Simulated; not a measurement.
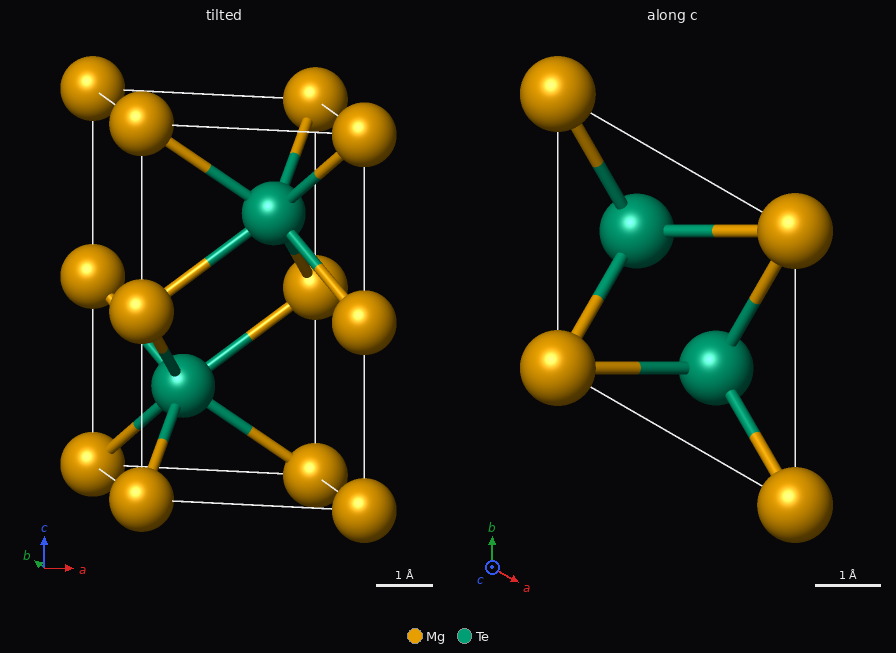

This ball-and-stick model is shown slightly off an axis and along the c axis. Lines trace the edges of the conventional unit cell.

MgTe, nickel arsenide (NiAs) type, space group P6_3/mmc (No. 194), a = 4.234 Å, b = 4.234 Å, c = 6.878 Å, α = 90.00°, β = 90.00°, γ = 120.00°. The starting point was a structure listed in the Materials Project. Earlier steps of the study may have refined or changed the cell and positions. It was the input of a calculation with the program.

This one geometry was computed with an electronic-structure code (DFT, plane waves, PAW) at three levels of theory: r2SCAN, PBE and HSE06.

### How does the band gap change with the level of theory?

PBE: a gap of 0.83 eV, indirect; r2SCAN: a gap of 1.38 eV, indirect; HSE06: a gap of 1.48 eV, indirect.

### Collect the results in a table.

| level | cutoff (eV) | k-mesh of the run's cell | gap (eV) | pressure (GPa) |
| --- | --- | --- | --- | --- |
| r2SCAN | 500 | 6×6×4 | 1.38 | -0.7 |
| PBE | 420 | 6×6×4 | 0.83 | 0.0 |
| HSE06 | 420 | 6×6×4 | 1.48 | -1.1 |

Gaps are taken on the k-mesh, the band path or extra points of each run.

Wall time of the runs with 4 atoms in the input: PBE single point, 31 s; r2SCAN single point, 44 s; HSE06 single point, 13 min. They ran on one thread of Intel Xeon 6975P-C (Granite Rapids). This isn't a like-for-like benchmark. The hosts were shared, and the program was a development build.
